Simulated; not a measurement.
System: BaMg$_{2}$As$_{2}$.

The calculation's input:

```
crystal:
  lattice:
    - [4.4629665626, 0.0, 0.0]
    - [-2.2314832813, 3.8650424195, 0.0]
    - [0.0, 0.0, 7.6503411938]
  atoms:
    - { symbol: Ba, position: [0.0, 0.0, 0.0] }
    - { symbol: Mg, position: [0.6666666667, 0.3333333333, 0.3760513208] }
    - { symbol: Mg, position: [0.3333333333, 0.6666666667, 0.6239486792] }
    - { symbol: As, position: [0.6666666667, 0.3333333333, 0.7300254494] }
    - { symbol: As, position: [0.3333333333, 0.6666666667, 0.2699745506] }
kpoints:
  mp_grid: { grid: [6, 6, 4] }
hamiltonian:
  xc: r2scan
  dispersion: rvv10
scf:
  occupations: { method: fermi_dirac, width: 0.03 }
relax:
  f_tol: 0.01
  cell: {}
  max_steps: 120
output:
  write_density: true
  write_potential: true
  elf: true
  volumetric_format: npy
```

Launched as:

```sh
dft run input.yaml --threads 2 --pin off --max-ram 2211MiB --backend cpu --events-out ev --progress --plain --runs-dir out
```

Below, planes, directions and counts refer to the conventional cell (a = 4.47 Å, b = 4.47 Å, c = 7.72 Å, α = 90.00°, β = 90.00°, γ = 120.00°).

The fields are those of the run's last geometry, not of the input's.

Space group P-3m1; a structure from a database of computed crystals, not necessarily the ambient phase; started from the database structure prototype, which need not be the ambient phase.

Level of theory: DFT, r2SCAN+rVV10, plane waves, PAW.

**Predict the valence pseudo-density and electron localisation function between the atoms.**

Ba–As (3.34 Å): ρ at the midpoint is about 0.14 e/Å³; the ELF peaks at about 0.70 in the valence shell of As, 1.1 Å from its nucleus, and drops to about 0.10 between the two atoms; no localised pair shows between them.

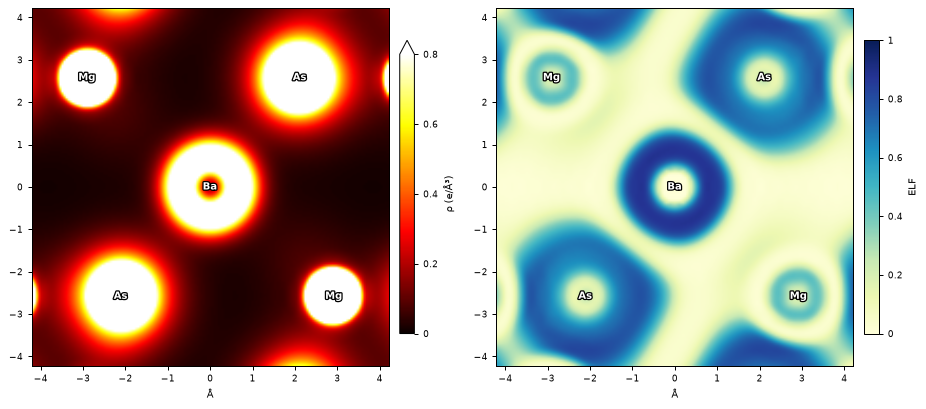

Computed valence pseudo-density and electron localisation function on the (110) plane of the conventional cell, in this order. 

Core electrons are frozen (PAW), and the valence fields are smoothed inside the atomic spheres.

Run time: the r2SCAN+rVV10 relaxation behind this (5 atoms in its input) took 1.9 min of wall time on 2 threads of Intel Xeon at 2.5 GHz (Skylake/Cascade Lake), with a peak memory of 1 GiB. The host was shared with other jobs. The program was a development build.
